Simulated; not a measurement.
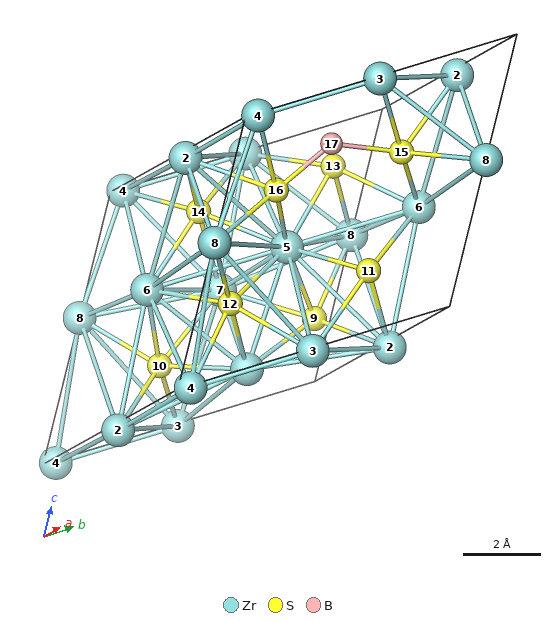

The input geometry (ball-and-stick view of the cell of the calculation, seen at an oblique angle; atoms are numbered from 1 in the order of the input). An atom can appear more than once, as a periodic image.

**Nudged elastic band of Zr$_{8}$BS$_{8}$ (part 1 of 3)**

Zr$_{8}$BS$_{8}$ (defect cell, 17 atoms in the cell), computed with DFT PBE, scalar-relativistic, plane waves, PAW, no spin polarisation.

The structure derives from an entry of the Crystallography Open Database. It belongs to a series of runs on one base structure; here: climbing-image band for the jump of B by 0.71 A. Figures and captions count atoms from 1; the log counts them from 0 in places.

**Input file**
```yaml
crystal:
  lattice:
    - [0.0, 5.2285202026, -5.2285202026]
    - [5.2285202026, 5.2285202026, 0.0]
    - [5.2285202026, 0.0, -5.2285202026]
  atoms:
    - { symbol: Zr, position: [0.4829031967, 0.4945560944, 0.0657207005] }
    - { symbol: Zr, position: [0.5887421611, -0.0075689215, -0.0351725508] }
    - { symbol: Zr, position: [0.968741907, 0.5131202572, -0.0067059884] }
    - { symbol: Zr, position: [0.9679268167, 0.0640906857, -0.0059001241] }
    - { symbol: Zr, position: [0.4484252551, 0.5491761283, 0.5068439468] }
    - { symbol: Zr, position: [0.4491500412, 0.0343787822, 0.5059001241] }
    - { symbol: Zr, position: [1.0796379886, 0.4954956052, 0.4675149165] }
    - { symbol: Zr, position: [1.0223261492, -0.0091626702, 0.5339783932] }
    - { symbol: S, position: [0.2524544146, 0.8193507202, 0.2165520829] }
    - { symbol: S, position: [0.2521033694, 0.2498556068, 0.2165934057] }
    - { symbol: S, position: [0.7669181463, 0.7501443932, 0.2712406364] }
    - { symbol: S, position: [0.743931306, 0.2421400817, 0.3113605794] }
    - { symbol: S, position: [0.2498949167, 0.7452377594, 0.7990946529] }
    - { symbol: S, position: [0.2867499029, 0.2373482282, 0.7767190578] }
    - { symbol: S, position: [0.7499259268, 0.7720261072, 0.7052882407] }
    - { symbol: S, position: [0.7500740732, 0.3110264992, 0.7052698891] }
    - { symbol: B, position: [0.8227225468, 0.4514875325, 0.8129427651] }
basis:
  ecutwfc: 420
  xc_grid: 2
kpoints:
  mp_grid: { grid: [4, 4, 4], shift: [0.0, 0.0, 0.0] }
hamiltonian:
  xc: pbe
scf:
  occupations: { method: gaussian, width: 0.1 }
output:
  forces: true
neb:
  images: 5
  f_tol: 0.05
  max_iterations: 70
  order_check: false
  final_atoms:
    - { symbol: Zr, position: [0.4675149165, 0.4954956052, -0.0426485104] }
    - { symbol: Zr, position: [0.5059001241, 0.0343787822, 0.0105710525] }
    - { symbol: Zr, position: [1.0657207005, 0.4945560944, -0.0431799916] }
    - { symbol: Zr, position: [0.9940998759, 0.0640906857, -0.0261173782] }
    - { symbol: Zr, position: [0.5068439468, 0.5491761283, 0.4955546699] }
    - { symbol: Zr, position: [0.5339783932, -0.0091626702, 0.4528581278] }
    - { symbol: Zr, position: [0.9932940116, 0.5131202572, 0.5248438242] }
    - { symbol: Zr, position: [0.9648274492, -0.0075689215, 0.4539993111] }
    - { symbol: S, position: [0.2712406364, 0.7501443932, 0.2116968242] }
    - { symbol: S, position: [0.2165934057, 0.2498556068, 0.281447618] }
    - { symbol: S, position: [0.7990946529, 0.7452377594, 0.205772671] }
    - { symbol: S, position: [0.7052698891, 0.3110264992, 0.2336295385] }
    - { symbol: S, position: [0.2165520829, 0.8193507202, 0.7116427823] }
    - { symbol: S, position: [0.3113605794, 0.2421400817, 0.7025680329] }
    - { symbol: S, position: [0.7052882407, 0.7720261072, 0.7727597253] }
    - { symbol: S, position: [0.7767190578, 0.2373482282, 0.699182811] }
    - { symbol: B, position: [0.8129427651, 0.4514875325, 0.9128471556] }
```

Launched with:
```bash
dft run input.yaml --threads 4 --pin off --max-ram 10240MiB --backend cpu --events-out ev --progress --plain --runs-dir out
```

**The program's output**
```
Warning: neb: disabling space-group detection — the band's intermediate images generally break the endpoint symmetry, so no spatial operation reduces the k-mesh or symmetrises the density, except that a semilocal band can use its path's symmetry ahead of convergence; time reversal is kept, so that k and −k are solved as one point where they differ and the mesh holds both, and exact exchange and, on two spinor components, a DFT+U term hold to it where the run has them: on two components no moment then forms, and a state that bears one, which a typed moment (crystal.atoms[].spin; refused beside efield: under a hybrid functional) reaches, can lie lower, under hf by electronvolts; crystal.symmetry.detect: false (a key that needs symmetry detection or time reversal refuses this as the deck is read) with time_reversal: false beside it drops time reversal too
Engine: dft, x86_64-unknown-linux-gnu
Pseudopotentials: kind: paw
Pseudopotential: Zr, paw, valence charge 12, recommended cutoff 420 eV (normal), Zr.paw
Pseudopotential: S, paw, valence charge 6, recommended cutoff 420 eV (normal), S.paw
Pseudopotential: B, paw, valence charge 3, recommended cutoff 420 eV (normal), B.paw
Functional definition: PBE
  parameter kappa = 0.804
  parameter beta = 0.06672455060314922
  exchange = pbe_x(kappa = kappa, mu = beta*pi^2/3)
  correlation = pbe_c(beta = beta)
parallel-image band execution: 4 concurrent image workers
NEB image 0
Crystal: 17 atoms, lattice volume = 285.869 Å³
Basis set: ecut = 420 eV, 5601 PW (Γ), exchange–correlation on 100×100×100 points (8 copies of the dense FFT grid, shifted against one another)
Bands: 91, of which v1, the nominal top of the filled ones, is band 74 counted from 1 (73 counted from 0)
Symmetry: 1 space group operations
k-points: 36 of 64 (time reversal used)
Non-local potential: Zr, projectors of the file, l = 0: 3, l = 1: 2, l = 2: 2, l = 3: 2
Non-local potential: S, projectors of the file, l = 0: 2, l = 1: 2, l = 2: 2
Non-local potential: B, projectors of the file, l = 0: 2, l = 1: 2, l = 2: 1
PAW form: soft (Blöchl's): semilocal exchange-correlation on the pseudo side does not see the compensation charge
PAW one-centre angular grid: Zr, 590 points (default); XC on 64 Gauss nodes
PAW one-centre angular grid: S, 110 points (default); XC on 64 Gauss nodes
PAW one-centre angular grid: B, 110 points (default); XC on 64 Gauss nodes
Initial density: superposition of atomic densities (neutral atoms: chi_scale 0, normalization atom), corrected by the library's trained network
Initial wavefunctions: pseudopotential atomic-orbital guess
Functional: x = pbe(κ = 0.804, μ = 0.2195149727645171), c = pbe(β = 0.06672455060314922)
SCF iter   1: F=—  HF=-40863.694419 eV  |F-HF|=—  |Δ(HF+E_count)|=         —  Δρ=6.64e-3  dr2=1.92e-1  ethr=1.77e-3  ⟨swp⟩=6.1  Hψ=13166  notcnv=0
preconditioner: auto → Kerker (q_TF=auto, 2.442 Å⁻¹)  [metal: Δε(μ)=0.022 eV  Ē_g=7.862 eV  σ=0.100 eV  W_gap=0.12  n_scr=64 (ndim 8)  ℏωp=20.0 eV  f_vac=0.000  D(μ)=8.07/eV (n_scr^D=58)]
SCF iter   2: F=—  HF=-40863.667422 eV  |F-HF|=—  |Δ(HF+E_count)|=   2.70e-2  Δρ=3.62e-3  dr2=4.71e-2  ethr=1.31e-4  ⟨swp⟩=1.3  Hψ=3794  notcnv=0
SCF iter   3: F=—  HF=-40863.663255 eV  |F-HF|=—  |Δ(HF+E_count)|=   4.17e-3  Δρ=1.01e-3  dr2=6.57e-3  ethr=3.21e-5  ⟨swp⟩=2.8  Hψ=4434  notcnv=0
SCF iter   4: F=—  HF=-40863.662362 eV  |F-HF|=—  |Δ(HF+E_count)|=   8.93e-4  Δρ=2.79e-4  dr2=4.89e-4  ethr=4.47e-6  ⟨swp⟩=2.0  Hψ=4122  notcnv=0
SCF iter   5: F=—  HF=-40863.662305 eV  |F-HF|=—  |Δ(HF+E_count)|=   5.64e-5  Δρ=1.11e-4  dr2=8.60e-5  ethr=3.33e-7  ⟨swp⟩=2.0  Hψ=4055  notcnv=0
SCF iter   6: F=—  HF=-40863.662187 eV  |F-HF|=—  |Δ(HF+E_count)|=   1.18e-4  Δρ=3.30e-5  dr2=5.78e-6  ethr=5.85e-8  ⟨swp⟩=2.2  Hψ=4029  notcnv=0  defer=1
SCF iter   7: F=—  HF=-40863.662187 eV  |F-HF|=—  |Δ(HF+E_count)|=   2.13e-8  Δρ=1.22e-5  dr2=1.19e-6  ethr=3.93e-9  ⟨swp⟩=2.1  Hψ=4141  notcnv=0  defer=1
SCF iter   8: F=—  HF=-40863.662187 eV  |F-HF|=—  |Δ(HF+E_count)|=   8.99e-8  Δρ=4.11e-6  dr2=1.00e-7  ethr=8.12e-10  ⟨swp⟩=2.2  Hψ=3887  notcnv=0  defer=1
SCF iter   9: F=-40863.662187 eV  HF=-40863.662187 eV  |F-HF|=5.07e-9  |Δ(HF+E_count)|=   4.41e-9  Δρ=1.10e-6  dr2=8.38e-9  ethr=6.80e-11  ⟨swp⟩=4.0  Hψ=9138  notcnv=0
SCF 1 converged in 9 iterations: F = -40863.662187 eV  dr2 = 8.38e-9
  greatest PAW one-centre occupation: 0.996 electrons in one spin orbital (limit 2), on the Zr atom at site 0 (counted from 0), in its partial waves of l = 0
NSCF: frozen V_eff on 36 k-points
NEB image 6
SCF iter   1: F=—  HF=-40863.694010 eV  |F-HF|=—  |Δ(HF+E_count)|=         —  Δρ=6.64e-3  dr2=1.92e-1  ethr=1.77e-3  ⟨swp⟩=6.2  Hψ=13189  notcnv=0
preconditioner: auto → Kerker (q_TF=auto, 2.442 Å⁻¹)  [metal: Δε(μ)=0.022 eV  Ē_g=7.862 eV  σ=0.100 eV  W_gap=0.12  n_scr=64 (ndim 8)  ℏωp=20.0 eV  f_vac=0.000  D(μ)=8.06/eV (n_scr^D=58)]
SCF iter   2: F=—  HF=-40863.667440 eV  |F-HF|=—  |Δ(HF+E_count)|=   2.66e-2  Δρ=3.62e-3  dr2=4.72e-2  ethr=1.31e-4  ⟨swp⟩=1.3  Hψ=3794  notcnv=0
SCF iter   3: F=—  HF=-40863.663250 eV  |F-HF|=—  |Δ(HF+E_count)|=   4.19e-3  Δρ=1.00e-3  dr2=6.54e-3  ethr=3.21e-5  ⟨swp⟩=2.7  Hψ=4400  notcnv=0
SCF iter   4: F=—  HF=-40863.662355 eV  |F-HF|=—  |Δ(HF+E_count)|=   8.95e-4  Δρ=2.79e-4  dr2=4.89e-4  ethr=4.45e-6  ⟨swp⟩=2.0  Hψ=4132  notcnv=0
SCF iter   5: F=—  HF=-40863.662302 eV  |F-HF|=—  |Δ(HF+E_count)|=   5.33e-5  Δρ=1.11e-4  dr2=8.46e-5  ethr=3.33e-7  ⟨swp⟩=2.0  Hψ=4039  notcnv=0
SCF iter   6: F=—  HF=-40863.662187 eV  |F-HF|=—  |Δ(HF+E_count)|=   1.15e-4  Δρ=3.27e-5  dr2=5.64e-6  ethr=5.76e-8  ⟨swp⟩=2.2  Hψ=4055  notcnv=0
SCF iter   7: F=—  HF=-40863.662187 eV  |F-HF|=—  |Δ(HF+E_count)|=   9.51e-9  Δρ=1.21e-5  dr2=1.17e-6  ethr=3.83e-9  ⟨swp⟩=2.0  Hψ=4117  notcnv=0
SCF iter   8: F=—  HF=-40863.662187 eV  |F-HF|=—  |Δ(HF+E_count)|=   8.71e-8  Δρ=4.10e-6  dr2=1.01e-7  ethr=7.95e-10  ⟨swp⟩=2.2  Hψ=3919  notcnv=0
SCF iter   9: F=-40863.662187 eV  HF=-40863.662187 eV  |F-HF|=4.93e-9  |Δ(HF+E_count)|=   4.59e-9  Δρ=1.09e-6  dr2=8.22e-9  ethr=6.80e-11  ⟨swp⟩=4.0  Hψ=9154  notcnv=0
SCF 2 converged in 9 iterations: F = -40863.662187 eV  dr2 = 8.22e-9
[... from here on the iterations of each SCF are left out, up to the last one ...]
NSCF: frozen V_eff on 36 k-points
NEB end point (image 0): max|allowed force component| = 1.371e-2 eV/Å (the criterion of neb.relax_end_points is 1.000e-2)
NEB end point (image 6): max|allowed force component| = 1.371e-2 eV/Å (the criterion of neb.relax_end_points is 1.000e-2)
NEB image 1
preconditioner: auto → Kerker (q_TF=auto, 2.442 Å⁻¹)  [metal: Δε(μ)=0.021 eV  Ē_g=7.879 eV  σ=0.100 eV  W_gap=0.12  n_scr=64 (ndim 8)  ℏωp=20.0 eV  f_vac=0.000  D(μ)=8.03/eV (n_scr^D=58)]
SCF 3 converged in 8 iterations: F = -40863.328074 eV  dr2 = 8.45e-8
NEB image 2
preconditioner: auto → Kerker (q_TF=auto, 2.442 Å⁻¹)  [metal: Δε(μ)=0.016 eV  Ē_g=7.867 eV  σ=0.100 eV  W_gap=0.09  n_scr=64 (ndim 8)  ℏωp=20.0 eV  f_vac=0.000  D(μ)=11.53/eV (n_scr^D=112)]
SCF 4 converged in 7 iterations: F = -40862.765371 eV  dr2 = 2.13e-8
NEB image 3
preconditioner: auto → Kerker (q_TF=auto, 2.442 Å⁻¹)  [metal: Δε(μ)=0.000 eV  Ē_g=7.860 eV  σ=0.100 eV  W_gap=0.00  n_scr=64 (ndim 8)  ℏωp=20.0 eV  f_vac=0.000  D(μ)=11.68/eV (n_scr^D=112)]
SCF 5 converged in 7 iterations: F = -40862.522599 eV  dr2 = 2.71e-8
NEB image 4
preconditioner: auto → Kerker (q_TF=auto, 2.442 Å⁻¹)  [metal: Δε(μ)=0.009 eV  Ē_g=7.870 eV  σ=0.100 eV  W_gap=0.05  n_scr=64 (ndim 8)  ℏωp=20.0 eV  f_vac=0.000  D(μ)=10.43/eV (n_scr^D=64)]
SCF 6 converged in 8 iterations: F = -40862.773409 eV  dr2 = 7.86e-8
NEB image 5
preconditioner: auto → Kerker (q_TF=auto, 2.442 Å⁻¹)  [metal: Δε(μ)=0.014 eV  Ē_g=7.876 eV  σ=0.100 eV  W_gap=0.08  n_scr=64 (ndim 8)  ℏωp=20.0 eV  f_vac=0.000  D(μ)=7.70/eV (n_scr^D=58)]
SCF 7 converged in 8 iterations: F = -40863.334883 eV  dr2 = 7.82e-8
NEB iter   1: max|band force component| = 1.358e0 eV/Å  barrier→ = 1.1396 eV  barrier← = 1.1396 eV  Δτ_max = 0.1520 Å  (56 SCF iters)
NEB image 1
Initial density: handed on by an earlier stage of this run
Initial wavefunctions: those handed on with the density
preconditioner: auto → Kerker (q_TF=auto, 2.442 Å⁻¹)  [metal: Δε(μ)=0.008 eV  Ē_g=7.784 eV  σ=0.100 eV  W_gap=0.05  n_scr=64 (ndim 8)  ℏωp=20.0 eV  f_vac=0.000  D(μ)=7.64/eV (n_scr^D=58)]
SCF 8 converged in 9 iterations: F = -40863.490786 eV  dr2 = 3.92e-8
NEB image 2
preconditioner: auto → Kerker (q_TF=auto, 2.442 Å⁻¹)  [metal: Δε(μ)=0.016 eV  Ē_g=7.761 eV  σ=0.100 eV  W_gap=0.09  n_scr=64 (ndim 8)  ℏωp=20.0 eV  f_vac=0.000  D(μ)=9.74/eV (n_scr^D=64)]
SCF 9 converged in 10 iterations: F = -40863.209555 eV  dr2 = 1.24e-8
NEB image 3
preconditioner: auto → Kerker (q_TF=auto, 2.442 Å⁻¹)  [metal: Δε(μ)=0.017 eV  Ē_g=7.737 eV  σ=0.100 eV  W_gap=0.10  n_scr=64 (ndim 8)  ℏωp=20.0 eV  f_vac=0.000  D(μ)=9.55/eV (n_scr^D=64)]
SCF 10 converged in 9 iterations: F = -40863.069793 eV  dr2 = 9.81e-8
NEB image 4
preconditioner: auto → Kerker (q_TF=auto, 2.442 Å⁻¹)  [metal: Δε(μ)=0.010 eV  Ē_g=7.743 eV  σ=0.100 eV  W_gap=0.06  n_scr=64 (ndim 8)  ℏωp=20.0 eV  f_vac=0.000  D(μ)=8.87/eV (n_scr^D=58)]
SCF 11 converged in 9 iterations: F = -40863.191213 eV  dr2 = 7.05e-8
NEB image 5
preconditioner: auto → Kerker (q_TF=auto, 2.442 Å⁻¹)  [metal: Δε(μ)=0.025 eV  Ē_g=7.775 eV  σ=0.100 eV  W_gap=0.14  n_scr=64 (ndim 8)  ℏωp=20.0 eV  f_vac=0.000  D(μ)=7.68/eV (n_scr^D=58)]
SCF 12 converged in 9 iterations: F = -40863.460859 eV  dr2 = 2.60e-8
NEB iter   2: max|band force component| = 7.878e-1 eV/Å  barrier→ = 0.5924 eV  barrier← = 0.5924 eV  Δτ_max = 0.1184 Å  (46 SCF iters)
[... from here on the SCF iterations and repeated set-up lines of each step are left out, up to the last step ...]
NEB image 1
SCF 13 converged in 8 iterations: F = -40863.563776 eV  dr2 = 4.08e-8
NEB image 2
SCF 14 converged in 9 iterations: F = -40863.373827 eV  dr2 = 2.22e-8
NEB image 3
SCF 15 converged in 8 iterations: F = -40863.208659 eV  dr2 = 8.79e-8
NEB image 4
SCF 16 converged in 8 iterations: F = -40863.277633 eV  dr2 = 6.74e-8
NEB image 5
SCF 17 converged in 8 iterations: F = -40863.490128 eV  dr2 = 2.71e-8
NEB iter   3: max|band force component| = 5.380e-1 eV/Å  barrier→ = 0.4535 eV  barrier← = 0.4535 eV  Δτ_max = 0.0814 Å  (41 SCF iters)
NEB image 1
SCF 18 converged in 8 iterations: F = -40863.602015 eV  dr2 = 4.03e-8
NEB image 2
SCF 19 converged in 8 iterations: F = -40863.470948 eV  dr2 = 9.30e-8
NEB image 3
SCF 20 converged in 8 iterations: F = -40863.272033 eV  dr2 = 8.16e-8
NEB image 4
SCF 21 converged in 8 iterations: F = -40863.329209 eV  dr2 = 3.95e-8
NEB image 5
SCF 22 converged in 8 iterations: F = -40863.508225 eV  dr2 = 2.34e-8
NEB iter   4: max|band force component| = 2.623e-1 eV/Å  barrier→ = 0.3902 eV  barrier← = 0.3902 eV  CI = image 3  Δτ_max = 0.0569 Å  (40 SCF iters)
NEB image 1
SCF 23 converged in 7 iterations: F = -40863.608892 eV  dr2 = 7.95e-8
NEB image 2
SCF 24 converged in 8 iterations: F = -40863.450594 eV  dr2 = 1.15e-8
NEB image 3
SCF 25 converged in 8 iterations: F = -40863.279336 eV  dr2 = 2.20e-8
NEB image 4
SCF 26 converged in 8 iterations: F = -40863.358194 eV  dr2 = 1.83e-8
```

Run time: the PBE path search behind this (17 atoms in its input) took 40 min of wall time on 4 threads of virtual AMD Turin (Zen 5), with a peak memory of 3.9 GiB. The host was shared, so the time is rough. The program was a development build.
